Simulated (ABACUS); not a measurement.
## Single-point calculation, with input and output: PrTe (part 2 of 2)

The same run, continued: PrTe (Fm-3m, 2 atoms in the cell); Kohn-Sham DFT of a periodic cell, PBE, PseudoDojo NC SR 0.4.1 PBE standard, lanthanides 3+ (f in core), spin-polarised (ABACUS 3.10.1); cutoff 1129.27 eV, 7×7×7 k-mesh, fermi-dirac of 0.05 eV, collinear spins. The structure derives from an entry of the Crystallography Open Database.

Geometry of the input (Å; fractional positions):
```
0.0000  3.1586  3.1586
3.1586  0.0000  3.1586
3.1586  3.1586  0.0000
Pr 0.0000  0.0000  0.0000
Te 0.5000  0.5000  0.5000
```

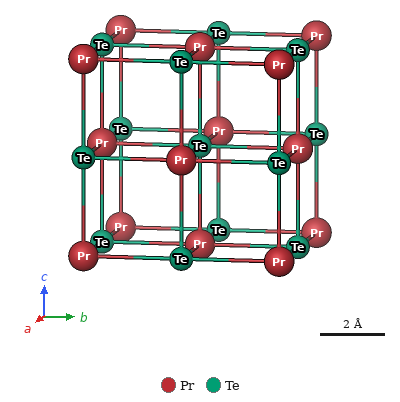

Figure 1. The input geometry (ball-and-stick view of the cell 4 times as large as that of the calculation, set on its symmetry axes, seen slightly off an axis).

## What the program printed, continued
```
----------------------------------------------------------

 PW ALGORITHM --------------- ION=   1  ELEC=   3--------------------------------
          total magnetism (Bohr mag/cell) = 0.00296813191233
       absolute magnetism (Bohr mag/cell) = 0.00809507587125
                        nelec for spin up = 13.501484066
                      nelec for spin down = 13.498515934

 Density error is 0.00137759436861
                          Error Threshold = 2.80117679258e-05
----------------------------------------------------------
     Energy           Rydberg                 eV
----------------------------------------------------------
 E_KohnSham     -283.6187094605      -3858.8305080697
 E_Harris       -283.6126529458      -3858.7481049588
 E_Fermi        0.9027113105         12.2820174719
----------------------------------------------------------

 PW ALGORITHM --------------- ION=   1  ELEC=   4--------------------------------
          total magnetism (Bohr mag/cell) = 0.00403325654016
       absolute magnetism (Bohr mag/cell) = 0.00619893533204
                        nelec for spin up = 13.5020166283
                      nelec for spin down = 13.4979833717

 Density error is 9.33996312123e-05
                          Error Threshold = 5.10220136521e-06
----------------------------------------------------------
     Energy           Rydberg                 eV
----------------------------------------------------------
 E_KohnSham     -283.6188849307      -3858.8328954633
 E_Harris       -283.6054677120      -3858.6503448386
 E_Fermi        0.9032462082         12.2892951288
----------------------------------------------------------

 PW ALGORITHM --------------- ION=   1  ELEC=   5--------------------------------
          total magnetism (Bohr mag/cell) = -0.00208389674218
       absolute magnetism (Bohr mag/cell) = 0.002632707265
                        nelec for spin up = 13.4989580516
                      nelec for spin down = 13.5010419484

 Density error is 2.73346845493e-05
                          Error Threshold = 3.45924560046e-07
----------------------------------------------------------
     Energy           Rydberg                 eV
----------------------------------------------------------
 E_KohnSham     -283.6189003956      -3858.8331058746
 E_Harris       -283.6074522177      -3858.6773454241
 E_Fermi        0.9037572194         12.2962477931
----------------------------------------------------------

 PW ALGORITHM --------------- ION=   1  ELEC=   6--------------------------------
          total magnetism (Bohr mag/cell) = 0.000824266578006
       absolute magnetism (Bohr mag/cell) = 0.00128203447045
                        nelec for spin up = 13.5004121333
                      nelec for spin down = 13.4995878667

 Density error is 2.20441916022e-06
                          Error Threshold = 1.01239572405e-07
----------------------------------------------------------
     Energy           Rydberg                 eV
----------------------------------------------------------
 E_KohnSham     -283.6189058380      -3858.8331799218
 E_Harris       -283.6114542526      -3858.7317959018
 E_Fermi        0.9043288616         12.3040253831
----------------------------------------------------------

 PW ALGORITHM --------------- ION=   1  ELEC=   7--------------------------------
          total magnetism (Bohr mag/cell) = -6.0895952028e-06
       absolute magnetism (Bohr mag/cell) = 0.000347544564966
                        nelec for spin up = 13.4999969552
                      nelec for spin down = 13.5000030448

 Density error is 1.64731321507e-07
                          Error Threshold = 8.16451540824e-09
----------------------------------------------------------
     Energy           Rydberg                 eV
----------------------------------------------------------
 E_KohnSham     -283.6189064431      -3858.8331881554
 E_Harris       -283.6169744176      -3858.8069015994
 E_Fermi        0.9042632646         12.3031328910
----------------------------------------------------------

 PW ALGORITHM --------------- ION=   1  ELEC=   8--------------------------------
          total magnetism (Bohr mag/cell) = -9.49156652355e-05
       absolute magnetism (Bohr mag/cell) = 0.000189709753336
                        nelec for spin up = 13.4999525422
                      nelec for spin down = 13.5000474578

 Density error is 3.24760648093e-08
                          Error Threshold = 6.1011600558e-10
----------------------------------------------------------
     Energy           Rydberg                 eV
----------------------------------------------------------
 E_KohnSham     -283.6189065221      -3858.8331892300
 E_Harris       -283.6193372044      -3858.8390489633
 E_Fermi        0.9042680884         12.3031985216
----------------------------------------------------------

 PW ALGORITHM --------------- ION=   1  ELEC=   9--------------------------------
          total magnetism (Bohr mag/cell) = 6.35519368793e-05
       absolute magnetism (Bohr mag/cell) = 8.74018554954e-05
                        nelec for spin up = 13.500031776
                      nelec for spin down = 13.499968224

 Density error is 9.48667506784e-09
                          Error Threshold = 1.20281721516e-10
----------------------------------------------------------
     Energy           Rydberg                 eV
----------------------------------------------------------
 E_KohnSham     -283.6189065411      -3858.8331894884
 E_KS(sigma->0) -283.6185586971      -3858.8284568274
 E_Harris       -283.6190929741      -3858.8357260394
 E_band         -20.9911346935       -285.5990393167
 E_one_elec     -102.4312718690      -1393.6489508050
 E_Hartree      62.2736808528        847.2768950317
 E_xc           -66.5366562950       -905.2776514792
 E_Ewald        -176.9239635419      -2407.1740169140
 E_entropy(-TS) -0.0006956881        -0.0094653219
 E_descf        0.0000000000         0.0000000000
 E_exx          0.0000000000         0.0000000000
 E_Fermi        0.9042791765         12.3033493828
----------------------------------------------------------

 charge density convergence is achieved
 final etot is -3858.8331895 eV
 EFERMI = 12.303349383 eV

 STATE ENERGY(eV) AND OCCUPATIONS    NSPIN == 2
SPIN UP :
 1/5 kpoint (Cartesian) = 0.0000 0.0000 0.0000 (5521 pws)
       1       -25.4445     0.00291545
       2       -25.4445     0.00291545
       3       -25.4180     0.00291545
       4       -25.4180     0.00291545
       5       -25.4180     0.00291545
       6       -25.1416     0.00291545
       7       -7.03962     0.00291545
       8       -7.03962     0.00291545
       9       -7.03962     0.00291545
      10      -0.438395     0.00291545
      11        10.1453     0.00291545
      12        10.1453     0.00291545
      13        11.9521     0.00291286
      14        11.9521     0.00291286
      15        11.9521     0.00291286
      16        12.5805    1.13692e-05
      17        12.5805    1.13692e-05
      18        13.7493    8.04593e-16

 2/5 kpoint (Cartesian) = 0.022614 0.022614 0.022614 (5441 pws)
       1       -25.4445      0.0233236
       2       -25.4445      0.0233236
       3       -25.4179      0.0233236
       4       -25.4178      0.0233236
       5       -25.4178      0.0233236
       6       -25.1388      0.0233236
       7       -7.10747      0.0233236
       8       -7.04132      0.0233236
       9       -7.04132      0.0233236
      10      -0.247049      0.0233236
      11        9.07260      0.0233236
      12        9.48572      0.0233236
      13        9.48572      0.0233236
      14        12.2391      0.0182662
      15        12.2652      0.0159072
      16        12.2652      0.0159072
      17        13.5696    2.33918e-13
      18        13.5696    2.33918e-13

 3/5 kpoint (Cartesian) = 0.045228 0.045228 0.045228 (5411 pws)
       1       -25.4446      0.0233236
       2       -25.4446      0.0233236
       3       -25.4178      0.0233236
       4       -25.4175      0.0233236
       5       -25.4175      0.0233236
       6       -25.1324      0.0233236
       7       -7.25198      0.0233236
       8       -7.04507      0.0233236
       9       -7.04507      0.0233236
      10       0.208320      0.0233236
      11        7.60714      0.0233236
      12        8.64199      0.0233236
      13        8.64199      0.0233236
      14        12.6989    8.54812e-06
      15        13.0208    1.36890e-08
      16        13.0208    1.36890e-08
      17        15.4574    9.37812e-30
      18        15.4574    9.37812e-30

 4/5 kpoint (Cartesian) = 0.067842 0.067842 0.067842 (5438 pws)
       1       -25.4447      0.0233236
       2       -25.4447      0.0233236
       3       -25.4176      0.0233236
       4       -25.4173      0.0233236
       5       -25.4173      0.0233236
       6       -25.1274      0.0233236
       7       -7.36094      0.0233236
       8       -7.04803      0.0233236
       9       -7.04803      0.0233236
      10       0.613843      0.0233236
      11        6.68932      0.0233236
      12        8.17539      0.0233236
      13        8.17539      0.0233236
      14        13.6379    5.96515e-14
      15        13.9340    1.60119e-16
      16        13.9340    1.60119e-16
      17        15.0984    1.23021e-26
      18        17.2075    5.90234e-45

 5/5 kpoint (Cartesian) = 0.0000 0.0000 0.045228 (5441 pws)
       1       -25.4465      0.0174927
       2       -25.4443      0.0174927
       3       -25.4180      0.0174927
       4       -25.4177      0.0174927
       5       -25.4177      0.0174927
       6       -25.1359      0.0174927
       7       -7.09831      0.0174927
       8       -7.05638      0.0174927
       9       -7.05638      0.0174927
      10      -0.210150      0.0174927
      11        8.53412      0.0174927
      12        9.75165      0.0174927
      13        9.75165      0.0174927
      14        11.5363      0.0174927
      15        12.7374    2.96809e-06
      16        12.8916    1.35859e-07
      17        12.8916    1.35859e-07
      18        13.4312    2.79313e-12

SPIN DOWN :
 1/5 kpoint (Cartesian) = 0.0000 0.0000 0.0000 (5521 pws)
       1       -25.4445     0.00291545
       2       -25.4445     0.00291545
       3       -25.4180     0.00291545
       4       -25.4180     0.00291545
       5       -25.4180     0.00291545
       6       -25.1415     0.00291545
       7       -7.03944     0.00291545
       8       -7.03944     0.00291545
       9       -7.03944     0.00291545
      10      -0.438199     0.00291545
      11        10.1455     0.00291545
      12        10.1455     0.00291545
      13        11.9522     0.00291286
      14        11.9522     0.00291286
      15        11.9522     0.00291286
      16        12.5807    1.13164e-05
      17        12.5807    1.13164e-05
      18        13.7493    8.04459e-16

[... levels at 4 further k points ...]

------------------------------------------------------------------------------------------
 TOTAL-FORCE (eV/Angstrom)
------------------------------------------------------------------------------------------
                       Pr1         0.0000000000         0.0000000000         0.0000000000
                       Te1         0.0000000000         0.0000000000         0.0000000000
------------------------------------------------------------------------------------------

----------------------------------------------------------------
 TOTAL-STRESS (KBAR)
----------------------------------------------------------------
        25.4300104066         0.0000000000        -0.0000000000
        -0.0000000000        25.4300104066         0.0000000000
        -0.0000000000         0.0000000000        25.4300104066
----------------------------------------------------------------
 TOTAL-PRESSURE: 25.430010 KBAR

 --------------------------------------------
 !FINAL_ETOT_IS -3858.8331894883563109 eV
 --------------------------------------------
```

## Standard output
```
ABACUS v3.10.1

               Atomic-orbital Based Ab-initio Computation at UStc

%%%%%%%%%%%%%%%%%%%%%%%%%%%%%%%%%%%%%%%%%%%%%%%%%%%%%%%%%%%%%%%%%%%%%%%%%%%%%%%%%%%%%%%%%%%%%%%%%%%%%%%%%
 Warning: the number of valence electrons in pseudopotential > 5 for Pr: [Xe] 4f3 6s2
 Warning: the number of valence electrons in pseudopotential > 6 for Te: [Kr] 4d10 5s2 5p4
 Pseudopotentials with additional electrons can yield (more) accurate outcomes, but may be less efficient.
 If you're confident that your chosen pseudopotential is appropriate, you can safely ignore this warning.
%%%%%%%%%%%%%%%%%%%%%%%%%%%%%%%%%%%%%%%%%%%%%%%%%%%%%%%%%%%%%%%%%%%%%%%%%%%%%%%%%%%%%%%%%%%%%%%%%%%%%%%%%

 UNIFORM GRID DIM        : 50 * 50 * 50
 UNIFORM GRID DIM(BIG)   : 50 * 50 * 50
 ---------------------------------------------------------
 Self-consistent calculations for electrons
 ---------------------------------------------------------
 SPIN    KPOINTS         PROCESSORS  THREADS
 2       40              4           4
 ---------------------------------------------------------
 Use plane wave basis
 ---------------------------------------------------------
 ELEMENT NATOM       XC
 Pr      1
 Te      1
 ---------------------------------------------------------
 Initial plane wave basis and FFT box
 ---------------------------------------------------------
 -------------------------------------------
 SELF-CONSISTENT :
 -------------------------------------------
 START CHARGE      : atomic
 ITER      TMAG       AMAG        ETOT/eV          EDIFF/eV         DRHO     TIME/s
 DA1      2.21e-01   2.21e-01  -3.85872785e+03   0.00000000e+00   2.4511e-02   1.55
 DA2     -3.62e-02   4.57e-02  -3.85882706e+03  -9.92139087e-02   7.5632e-03   0.71
 DA3      2.97e-03   8.10e-03  -3.85883051e+03  -3.44519239e-03   1.3776e-03   0.68
 DA4      4.03e-03   6.20e-03  -3.85883290e+03  -2.38739361e-03   9.3400e-05   0.82
 DA5     -2.08e-03   2.63e-03  -3.85883311e+03  -2.10411315e-04   2.7335e-05   0.80
 DA6      8.24e-04   1.28e-03  -3.85883318e+03  -7.40472151e-05   2.2044e-06   0.84
 DA7     -6.09e-06   3.48e-04  -3.85883319e+03  -8.23364485e-06   1.6473e-07   0.88
 DA8     -9.49e-05   1.90e-04  -3.85883319e+03  -1.07456963e-06   3.2476e-08   0.93
 DA9      6.36e-05   8.74e-05  -3.85883319e+03  -2.58344662e-07   9.4867e-09   0.88
----------------------------------------------------------------
 TOTAL-STRESS (KBAR)
----------------------------------------------------------------
        25.4300104066         0.0000000000        -0.0000000000
        -0.0000000000        25.4300104066         0.0000000000
        -0.0000000000         0.0000000000        25.4300104066
----------------------------------------------------------------
 TOTAL-PRESSURE: 25.430010 KBAR
```

Hardware used: 4 MPI ranks of AMD EPYC 9R45 (Zen 5). The host was shared with other jobs.
